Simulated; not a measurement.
# LaTe2 (P4/nmm): a series of runs

The runs below take LaTe2 through single point, relaxation of cell and atoms, with PBE, LDA, PBEsol.

Everything below comes from runs of the program. Logs are shortened: lines on timing, memory, paths and dates and some standing lists are left out, and cuts for length are marked.

## 1. Starting point

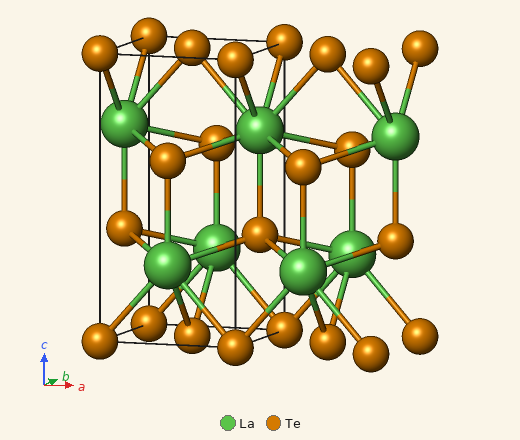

The structure, seen slightly off an axis (lanthanum green, tellurium orange).

## 2. Single point, PBE

input.yaml

```yaml
crystal:
  lattice:
    - [4.556, 0.0, 0.0]
    - [0.0, 4.556, 0.0]
    - [0.0, 0.0, 9.176]
  atoms:
    - { symbol: La, position: [0.0, 0.5, 0.725] }
    - { symbol: La, position: [0.5, 0.0, 0.275] }
    - { symbol: Te, position: [0.0, 0.5, 0.362] }
    - { symbol: Te, position: [0.5, 0.0, 0.638] }
    - { symbol: Te, position: [0.5, 0.5, 0.0] }
    - { symbol: Te, position: [0.0, 0.0, 0.0] }
hamiltonian:
  xc: pbe
  pseudopotentials: { kind: paw }
kpoints:
  mp_grid: { grid: [6, 6, 3] }
scf:
  occupations: { method: gaussian, width: 0.011 }
output:
  forces: true
  stress: true
  eigenvalues: true
```

Potentials or basis: built-in PAW.

Command:

```bash
$ dft run input.yaml --threads 2 --pin off --max-ram 5632MiB --backend cpu --events-out ev --progress --plain --runs-dir out
```

Output:

```text
Warning: RAYON_NUM_THREADS=2 ignored (pool sized by the plan → 2); use --threads N
Engine: dft, x86_64-unknown-linux-gnu
Pseudopotentials: kind: paw
Pseudopotential: La, paw, valence charge 11, recommended cutoff 420 eV (normal), La.paw
Pseudopotential: Te, paw, valence charge 16, recommended cutoff 420 eV (normal), Te.paw
Functional definition: PBE
  parameter kappa = 0.804
  parameter beta = 0.06672455060314922
  exchange = pbe_x(kappa = kappa, mu = beta*pi^2/3)
  correlation = pbe_c(beta = beta)
Crystal: 6 atoms, lattice volume = 190.467 Å³
Basis set: ecut = 420 eV, 3711 PW (Γ), exchange–correlation on 64×64×128 points (8 copies of the dense FFT grid, shifted against one another)
Bands: 52, of which v1, the nominal top of the filled ones, is band 43 counted from 1 (42 counted from 0)
Symmetry: 16 space group operations
Space group: P4/nmm (ITA 129), of the structure as read, at distance tolerance 5.8e-5 Å
k-points: 20 of 108
Non-local potential: La, projectors of the file, l = 0: 3, l = 1: 2, l = 2: 2, l = 3: 3
Non-local potential: Te, projectors of the file, l = 0: 2, l = 1: 2, l = 2: 2, l = 3: 2
PAW form: soft (Blöchl's): semilocal exchange-correlation on the pseudo side does not see the compensation charge
PAW one-centre angular grid: La, 590 points (default); XC on 64 Gauss nodes
PAW one-centre angular grid: Te, 590 points (default); XC on 64 Gauss nodes
Initial density: superposition of atomic densities (neutral atoms: chi_scale 0, normalization atom), corrected by the library's trained network
Initial wavefunctions: pseudopotential atomic-orbital guess
Functional: x = pbe(κ = 0.804, μ = 0.2195149727645171), c = pbe(β = 0.06672455060314922)
SCF iter   1: F=—  HF=-40428.401147 eV  |F-HF|=—  |Δ(HF+E_count)|=         —  Δρ=3.69e-3  dr2=2.53e-2  ethr=1.77e-3  ⟨swp⟩=9.0  Hψ=4245  notcnv=0
preconditioner: auto → Resta (q_TF=auto, 2.390 Å⁻¹)  ε∞=4.2  [insulator: Δε(μ)=0.125 eV  Ē_g=9.756 eV  σ=0.011 eV  W_gap=0.91  n_scr=46 (ndim 8)  ℏωp=17.4 eV  f_vac=0.000  D(μ)=4.38/eV (n_scr^D=28)  ε∞_Penn≈4.2]
SCF iter   2: F=—  HF=-40428.398470 eV  |F-HF|=—  |Δ(HF+E_count)|=   2.68e-3  Δρ=2.01e-3  dr2=3.99e-3  ethr=2.94e-5  ⟨swp⟩=4.5  Hψ=2382  notcnv=0  defer=58
SCF iter   3: F=—  HF=-40428.401274 eV  |F-HF|=—  |Δ(HF+E_count)|=   2.80e-3  Δρ=7.25e-4  dr2=6.22e-4  ethr=4.64e-6  ⟨swp⟩=4.5  Hψ=2085  notcnv=0  defer=58
SCF iter   4: F=—  HF=-40428.401739 eV  |F-HF|=—  |Δ(HF+E_count)|=   4.65e-4  Δρ=1.28e-4  dr2=2.32e-5  ethr=7.23e-7  ⟨swp⟩=2.4  Hψ=1496  notcnv=0  defer=58
SCF iter   5: F=—  HF=-40428.401771 eV  |F-HF|=—  |Δ(HF+E_count)|=   3.22e-5  Δρ=3.21e-5  dr2=2.43e-6  ethr=2.69e-8  ⟨swp⟩=2.0  Hψ=1875  notcnv=0  defer=58
SCF iter   6: F=—  HF=-40428.401772 eV  |F-HF|=—  |Δ(HF+E_count)|=   4.89e-7  Δρ=9.77e-6  dr2=2.48e-7  ethr=2.83e-9  ⟨swp⟩=2.0  Hψ=1401  notcnv=0  defer=58
SCF iter   7: F=-40428.401772 eV  HF=-40428.401772 eV  |F-HF|=1.07e-8  |Δ(HF+E_count)|=   8.13e-8  Δρ=2.93e-6  dr2=1.49e-8  ethr=1.16e-10  ⟨swp⟩=12.2  Hψ=4749  notcnv=0
SCF 1 converged in 7 iterations: F = -40428.401772 eV  dr2 = 1.49e-8
SCF converged after 7 iterations
Free energy (F): -40428.401772 eV
Harris-Foulkes:  -40428.401772 eV  (|F-HF|=1.07e-8)
Internal energy: -40428.401507 eV  (E = F + TS)
E sigma→0 (E₀):  -40428.401639 eV
Entropy (-TS):   -0.000265 eV (-0.044 meV/atom)
Fermi energy:    11.025698 eV
--- Per-component energies (eV) ---
  E_band       = -1005.849668
  E_kinetic    = 1105.621265
  E_local      = -5576.203784  (includes V_loc(G=0)·N_el)
  E_nonlocal   = -1046.188461
  E_hartree    = 3438.105059
  E_xc         = -777.080679
  E_vxc        = -713.547057  (∫ρ·V_xc dr)
  E_paw        = -29485.571545  (= ΣΔE_a)
  E_vpaw       = -1651.743539  (= ΣTr[D̂ρ^β])
  E_aug_tail   = -0.000701  (compensation charges beyond the density's cutoff)
  E_ewald      = -8087.082661
  E_smearing   = -0.000265  (= −TS)
  E_closure    = -0.000000  (closes the sum)
  Σ components = -40428.401772   (vs F -40428.401772, Δ=0.00e0)
--- Forces (eV/Å), atoms counted from 1 ---
  atom   1  La     0.00000000     0.00000000     0.07507552
  atom   2  La     0.00000000     0.00000000    -0.07507552
  atom   3  Te     0.00000000     0.00000000     0.14308247
  atom   4  Te     0.00000000     0.00000000    -0.14308247
  atom   5  Te     0.00000000     0.00000000     0.00000000
  atom   6  Te     0.00000000     0.00000000     0.00000000
  max |Σ_I F_I| component: 0.00e0 eV/Å
--- Stress (GPa, compression-positive) ---
        0.942715       0.000000       0.000000
        0.000000       0.942715       0.000000
        0.000000       0.000000       0.812214
  P = ⅓ Tr σ = 0.8992 GPa (8.992 kbar)
--- Band table (eV; the first three rows and the last of 20) ---
  k-point 0: bands = ["-26.2204", "-26.1982", "-26.1677", "-26.1354", "-26.0980", "-26.0980", "-26.0838", "-26.0838", "-26.0713", "-26.0408", "-25.3631", "-25.3616", "-25.3510", "-25.3502", "-25.3283", "-25.3283", "-25.3268", "-25.3265", "-25.3265", "-25.3248", "-22.1343", "-22.1298", "-6.0425", "-5.8608", "-5.8258", "-5.8258", "-5.8082", "-5.8082", "-1.8421", "0.0579", "0.3456", "1.5273", "6.6398", "6.7219", "6.7219", "7.7287", "8.7554", "8.8130", "8.8130", "9.8210", "9.8210", "10.6593", "10.8392", "11.7319", "11.7319", "12.0928", "12.2568", "12.4863", "12.5061", "12.5061", "12.5133", "12.5929"]
  k-point 1: bands = ["-26.2204", "-26.1982", "-26.1677", "-26.1354", "-26.0980", "-26.0980", "-26.0838", "-26.0838", "-26.0713", "-26.0408", "-25.3631", "-25.3616", "-25.3510", "-25.3502", "-25.3283", "-25.3283", "-25.3268", "-25.3265", "-25.3265", "-25.3248", "-22.1338", "-22.1303", "-6.0007", "-5.9084", "-5.8223", "-5.8223", "-5.8117", "-5.8117", "-1.7813", "-0.1080", "0.4309", "1.5274", "6.6307", "6.7232", "6.7232", "8.1854", "8.7161", "8.7823", "8.7823", "9.7861", "9.8742", "9.8742", "11.1265", "11.7847", "11.7847", "11.9697", "12.3133", "12.4372", "12.4372", "12.5135", "12.6007", "12.6055"]
  k-point 2: bands = ["-26.2148", "-26.1960", "-26.1696", "-26.1412", "-26.0971", "-26.0970", "-26.0849", "-26.0848", "-26.0692", "-26.0428", "-25.3630", "-25.3618", "-25.3508", "-25.3502", "-25.3283", "-25.3282", "-25.3267", "-25.3266", "-25.3265", "-25.3248", "-22.1323", "-22.1284", "-6.0184", "-5.8873", "-5.8705", "-5.8570", "-5.8175", "-5.8022", "-1.6711", "0.1532", "0.4367", "1.1686", "6.5299", "6.9184", "7.0471", "7.8327", "8.4586", "8.5909", "8.6728", "9.3648", "9.4438", "10.5576", "11.1341", "11.2768", "11.3745", "12.1622", "12.1730", "12.5124", "12.5207", "12.5306", "12.5530", "12.6245"]
  k-point 19: bands = ["-26.1830", "-26.1830", "-26.1818", "-26.1818", "-26.0998", "-26.0998", "-26.0826", "-26.0826", "-26.0511", "-26.0511", "-25.3640", "-25.3640", "-25.3495", "-25.3495", "-25.3287", "-25.3287", "-25.3264", "-25.3264", "-25.3250", "-25.3250", "-22.1166", "-22.1166", "-5.9778", "-5.9778", "-5.9553", "-5.9553", "-5.8642", "-5.8642", "-0.1695", "-0.1695", "0.3217", "0.3217", "5.3271", "5.3271", "7.5857", "7.5857", "7.9968", "7.9968", "8.8969", "8.8969", "9.2442", "9.2442", "12.4064", "12.4064", "12.4844", "12.4844", "12.5035", "12.5035", "12.5484", "12.5484", "12.5707", "12.5707"]
```

It took 1.9 s on 2 threads of AMD EPYC 9R05 (Zen 5), shared host; peak memory 0.61 GiB.

What came out:

```
Free energy            : -40428.4018 eV
Pressure               : 0.9 GPa
Largest force          : 0.143 eV/Å
Band gap on the k mesh : none (metal or under the smearing width)
```

Forces in eV/Å, atoms in the order of the input:
```
La   0.000  0.000  0.075
La   0.000  0.000 -0.075
Te   0.000  0.000  0.143
Te   0.000  0.000 -0.143
Te   0.000  0.000  0.000
Te   0.000  0.000  0.000
```

Levels at points of the mesh, in eV from the Fermi level:
| k point | band 40 | band 41 | band 42 | band 43 | band 44 | band 45 | band 46 | band 47 |
| --- | --- | --- | --- | --- | --- | --- | --- | --- |
| (0.00, 0.00, 0.00) | -1.20 | -1.20 | -0.37 | -0.19 | 0.71 | 0.71 | 1.07 | 1.23 |
| (0.00, -0.50, 0.00) | -2.25 | -2.19 | -2.19 | -1.70 | -1.70 | 1.37 | 1.37 | 1.50 |
| (-0.50, -0.50, 0.00) | -2.47 | -1.70 | -1.70 | 1.31 | 1.31 | 1.46 | 1.46 | 1.54 |

## 3. Relaxation of cell and atoms, PBE

input.yaml: that of step 2 with these lines changed.

```diff
@@ -18,3 +18,3 @@
 scf:
-  occupations: { method: gaussian, width: 0.011 }
+  occupations: { method: fermi_dirac, width: 0.05 }
 output:
@@ -22,2 +22,5 @@
   stress: true
-  eigenvalues: true
+relax:
+  f_tol: 0.01
+  max_steps: 40
+  cell: { stress_tol: 0.05 }
```

Potentials or basis: built-in PAW.

Command:

```bash
$ dft run input.yaml --threads 2 --pin off --max-ram 5632MiB --backend cpu --events-out ev --progress --plain --runs-dir out
```

It took 6.9 s on 2 threads of AMD EPYC 9R05 (Zen 5), shared host; peak memory 0.64 GiB.

The run converged. Its results:

```
Free energy                            : -40428.4228 eV
Relaxed volume                         : 32.27 Å³/atom
Relaxed cell                           : a = 4.572 Å, b = 4.572 Å, c = 9.262 Å, α = 90.00°, β = 90.00°, γ = 90.00°
Space group after relaxing (to 0.05 Å) : P4/nmm (No. 129)
Energy gained by relaxing              : 2.5 meV/atom
Ionic steps                            : 4
Pressure after relaxing                : 0.0 GPa
Largest force after relaxing           : 0.006 eV/Å
```

Forces on the atoms (eV/Å):
```
La   0.000  0.000  0.002
La   0.000  0.000 -0.002
Te   0.000  0.000 -0.006
Te   0.000  0.000  0.006
Te   0.000  0.000  0.000
Te   0.000  0.000  0.000
```

The path:
```csv
step,energy change (eV),largest force (eV/Å),volume (Å³)
1,0.0000,0.1442,190.47
2,-0.0118,0.0614,194.95
3,-0.0145,0.0063,193.63
4,-0.0148,0.0063,193.63
```

Final structure:
```
CELL_PARAMETERS angstrom
4.57226 0.00000 0.00000
0.00000 4.57226 0.00000
0.00000 0.00000 9.26220
ATOMIC_POSITIONS crystal
La 0.00000 0.50000 0.72644
La 0.50000 0.00000 0.27356
Te 0.00000 0.50000 0.36628
Te 0.50000 0.00000 0.63372
Te 0.50000 0.50000 0.00000
Te 0.00000 0.00000 0.00000
```

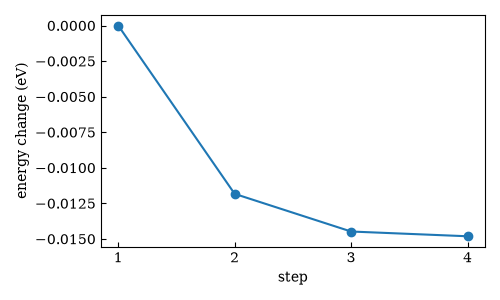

Energy along the run.

Caveat: the plane-wave basis is chosen anew once the cell has moved, so the energies of steps on either side of that aren't comparable.

## 4. Relaxation of cell and atoms, LDA

input.yaml: that of step 3 with these lines changed.

```diff
@@ -13,3 +13,3 @@
 hamiltonian:
-  xc: pbe
+  xc: lda
   pseudopotentials: { kind: paw }
```

Command:

```bash
$ dft run input.yaml --threads 2 --pin off --max-ram 5632MiB --backend cpu --events-out ev --progress --plain --runs-dir out
```

It took 8.4 s on 2 threads of AMD EPYC 9R05 (Zen 5), shared host; peak memory 0.62 GiB.

The run converged. Its results:

* Free energy: -39469.6714 eV
* Relaxed volume: 29.99 Å³/atom
* Relaxed cell: a = 4.464 Å, b = 4.464 Å, c = 9.029 Å, α = 90.00°, β = 90.00°, γ = 90.00°
* Space group after relaxing (to 0.05 Å): P4/nmm (No. 129)
* Energy gained by relaxing: 19.4 meV/atom
* Ionic steps: 5
* Pressure after relaxing: 0.0 GPa
* Largest force after relaxing: 0.003 eV/Å

Forces on the atoms (eV/Å):
```
La   0.000  0.000  0.000
La   0.000  0.000  0.000
Te   0.000  0.000 -0.003
Te   0.000  0.000  0.003
Te   0.000  0.000  0.000
Te   0.000  0.000  0.000
```

Step by step:
```tsv
step	energy change (eV)	largest force (eV/Å)	volume (Å³)
1	0.0000	0.1193	190.47
2	-0.0643	0.1434	173.51
3	-0.1175	0.0016	180.59
4	-0.1181	0.0031	179.97
5	-0.1164	0.0031	179.97
```

Final structure:
```
CELL_PARAMETERS angstrom
4.46447 0.00000 0.00000
0.00000 4.46447 0.00000
0.00000 0.00000 9.02939
ATOMIC_POSITIONS crystal
La 0.00000 0.50000 0.72633
La 0.50000 0.00000 0.27367
Te 0.00000 0.50000 0.36487
Te 0.50000 0.00000 0.63513
Te 0.50000 0.50000 0.00000
Te 0.00000 0.00000 0.00000
```

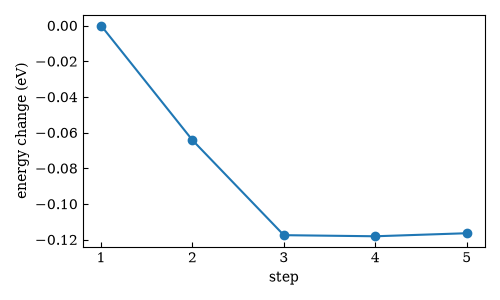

Energy along the run.

Caveat: the plane-wave basis is chosen anew once the cell has moved, so the energies of steps on either side of that aren't comparable; the PAW data sets come from PBE, with cores solved anew for the run's functional, which leaves a small shift of forces and pressure. LDA usually gives volumes a few per cent too small.

## 5. Relaxation of cell and atoms, PBEsol

input.yaml: that of step 4 with these lines changed.

```diff
@@ -13,3 +13,3 @@
 hamiltonian:
-  xc: lda
+  xc: pbesol
   pseudopotentials: { kind: paw }
@@ -22,2 +22,6 @@
   stress: true
+  write_density: true
+  write_potential: true
+  elf: true
+  volumetric_format: npy
 relax:
```

Command:

```bash
$ dft run input.yaml --threads 2 --pin off --max-ram 5632MiB --backend cpu --events-out ev --progress --plain --runs-dir out
```

Run time: 10 s. Hardware: 2 threads of AMD EPYC 9R05 (Zen 5), shared host; peak memory 0.66 GiB.

It converged, with:

| Item | Value |
| --- | --- |
| Free energy | -39937.1104 eV |
| Relaxed volume | 30.68 Å³/atom |
| Relaxed cell | a = 4.497 Å, b = 4.497 Å, c = 9.101 Å, α = 90.00°, β = 90.00°, γ = 90.00° |
| Space group after relaxing (to 0.05 Å) | P4/nmm (No. 129) |
| Energy gained by relaxing | 7.4 meV/atom |
| Ionic steps | 5 |
| Pressure after relaxing | 0.0 GPa |
| Band gap on the k mesh | none (metal or under the smearing width) |

Step by step:
```tsv
step	energy change (eV)	largest force (eV/Å)	volume (Å³)
1	0.0000	0.1164	190.47
2	-0.0268	0.0949	180.17
3	-0.0451	0.0039	184.29
4	-0.0452	0.0009	184.07
5	-0.0444	0.0009	184.07
```

Final structure:
```
CELL_PARAMETERS angstrom
4.49720 0.00000 0.00000
0.00000 4.49720 0.00000
0.00000 0.00000 9.10108
ATOMIC_POSITIONS crystal
La 0.00000 0.50000 0.72646
La 0.50000 0.00000 0.27354
Te 0.00000 0.50000 0.36504
Te 0.50000 0.00000 0.63496
Te 0.50000 0.50000 0.00000
Te 0.00000 0.00000 0.00000
```

Levels at points of the mesh, in eV from the Fermi level:
```csv
k point,band 41,band 42,band 43,band 44,band 45,band 46
"(0.00, 0.00, 0.00)",-1.19,-0.39,-0.32,0.69,0.69,0.89
"(0.00, -0.50, 0.00)",-2.30,-2.30,-1.82,-1.82,1.41,1.41
"(-0.50, -0.50, 0.00)",-1.75,-1.75,1.36,1.36,1.53,1.53
```

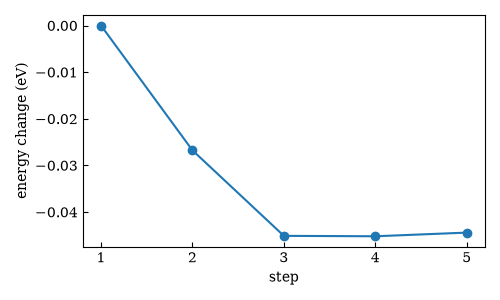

Energy along the run.

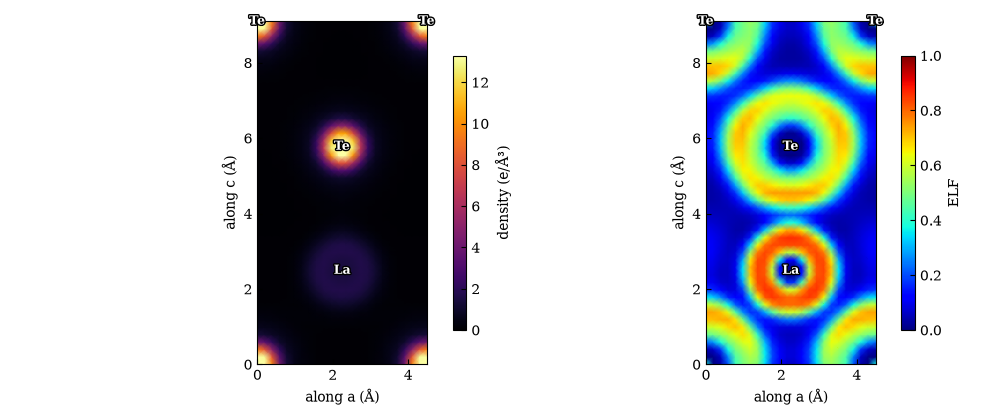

Density (left) and ELF (right) in the ac plane at y = 0.000 (fractional), which holds La and Te. Only atoms in the plane are labelled; the density scale stops at 13.29 e/Å³. Both are smooth PAW fields of the valence electrons: close to the nuclei they are not physical.

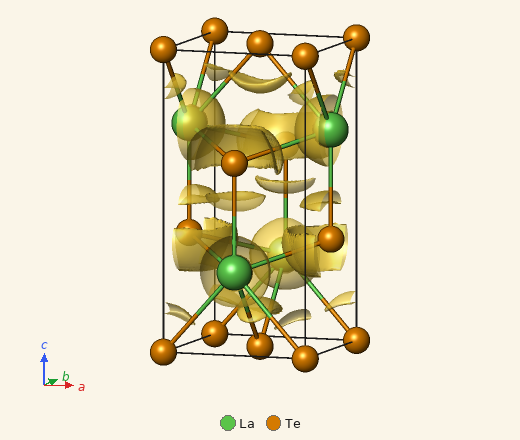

Surface of ELF = 0.68, just under the lower of the main maxima, in one cell; it is cut at the cell's faces.

Maxima of ELF: 0.75 on the Te–La line, 1.3 Å from Te; 0.74 beside Te, off the lines to its neighbours, 1.4 Å from Te.

Caveat: the plane-wave basis is chosen anew once the cell has moved, so the energies of steps on either side of that aren't comparable; the PAW data sets come from PBE, with cores solved anew for the run's functional, which leaves a small shift of forces and pressure. Spin-orbit coupling is left out, which matters for the levels of La, Te.

## 6. Summary

```csv
task,level,cell,smearing,gap on the mesh (eV),pressure (GPa),relaxed volume (Å³/atom),largest force (eV/Å)
single point,PBE,as given,gaussian 0.011 eV,none,0.9,-,0.14
relaxation of cell and atoms,PBE,relaxed,fermi-dirac 0.05 eV,-,0.0,32.27,0.01
relaxation of cell and atoms,LDA,relaxed,fermi-dirac 0.05 eV,-,0.0,29.99,-
relaxation of cell and atoms,PBEsol,relaxed,fermi-dirac 0.05 eV,none,0.0,30.68,-
```

Alike in all rows: potentials or basis built-in PAW; no spin polarisation; k mesh 6 × 6 × 3; cutoff (eV) 420.

Caveats: the plane-wave basis is chosen anew once the cell has moved, so the energies of steps on either side of that aren't comparable (some runs); the PAW data sets come from PBE, with cores solved anew for the run's functional, which leaves a small shift of forces and pressure (some runs).

Absolute energies hang on the potentials; compare differences alone.
